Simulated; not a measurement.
System: Ti₂O, space group P-3m1 (No. 164).

The given structure:
```cif
data_structure
_symmetry_space_group_name_H-M 'P 1'
_symmetry_Int_Tables_number 1
_cell_length_a 2.9194
_cell_length_b 2.9194
_cell_length_c 4.7130
_cell_angle_alpha 90.000
_cell_angle_beta 90.000
_cell_angle_gamma 120.000
_cell_volume 34.79
loop_
_atom_site_label
_atom_site_type_symbol
_atom_site_fract_x
_atom_site_fract_y
_atom_site_fract_z
_atom_site_occupancy
Ti1 Ti 0.33333 0.66667 0.72126 1
Ti2 Ti 0.66667 0.33333 0.27874 1
O1 O 0.00000 0.00000 0.00000 1
```

How it was computed, with an electronic-structure code: all-electron LAPW DFT, no spin polarisation; energies at scaled volumes of the given cell, shape and fractions fixed, counted from the fit's minimum, third-order Birch-Murnaghan fit. Level: PBEsol.

- k mesh: 10×10×6
- occupations: Fermi–Dirac
- smearing width: 0.05 eV
- potentials: all electron LAPW, scalar relativistic
- program settings: basis error eV/atom 0.002

What does the calculation give for the energy and pressure against volume? The volume takes the values 10.90, 11.13, 11.36, 11.60, 11.83, 12.06, 12.29 Å³/atom.

A third-order Birch–Murnaghan fit gives V0 = 11.85 Å³/atom, B0 = 199 GPa and B′ = 4.2. The energy is 54.11 meV/atom at volume 10.90 Å³/atom and 9.75 meV/atom at 12.29 Å³/atom; the lowest computed point is at volume 11.83 Å³/atom (0.02 meV/atom), and no other minimum shows. The pressure falls from 19.71 GPa at volume 10.90 Å³/atom to −6.79 GPa at 12.29 Å³/atom, and changes sign near 11.85 Å³/atom.

```
volume (Å³/atom)  energy (meV/atom)  pressure (GPa)
           10.90              54.11           19.71
           11.13              29.72           14.09
           11.36              13.07            9.02
           11.60               3.39            4.44
           11.83               0.02            0.31
           12.06               2.32           -3.42
           12.29               9.75           -6.79
```

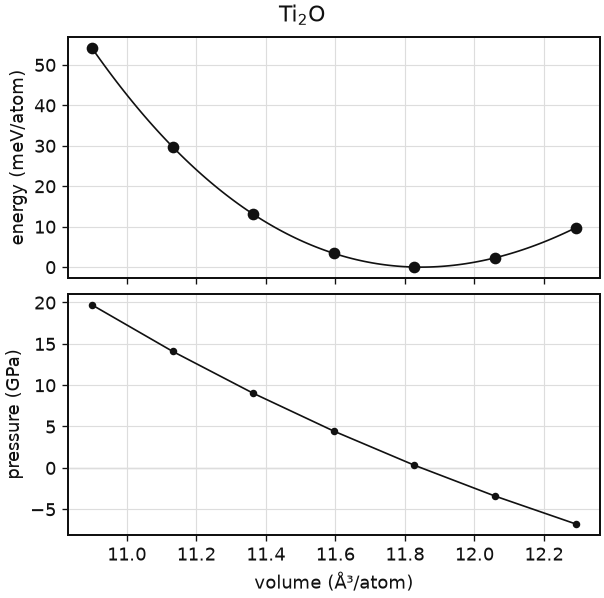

Note: the atomic fractions, and in a volume scan the shape, are frozen while scaling, which makes layered, chain and framework solids too stiff.

The PBEsol equation of state behind this (3 atoms in its input) took 1.7 min (wall time) on 2 threads of Arm Neoverse V1. The host was shared with other jobs. The program was a development build.
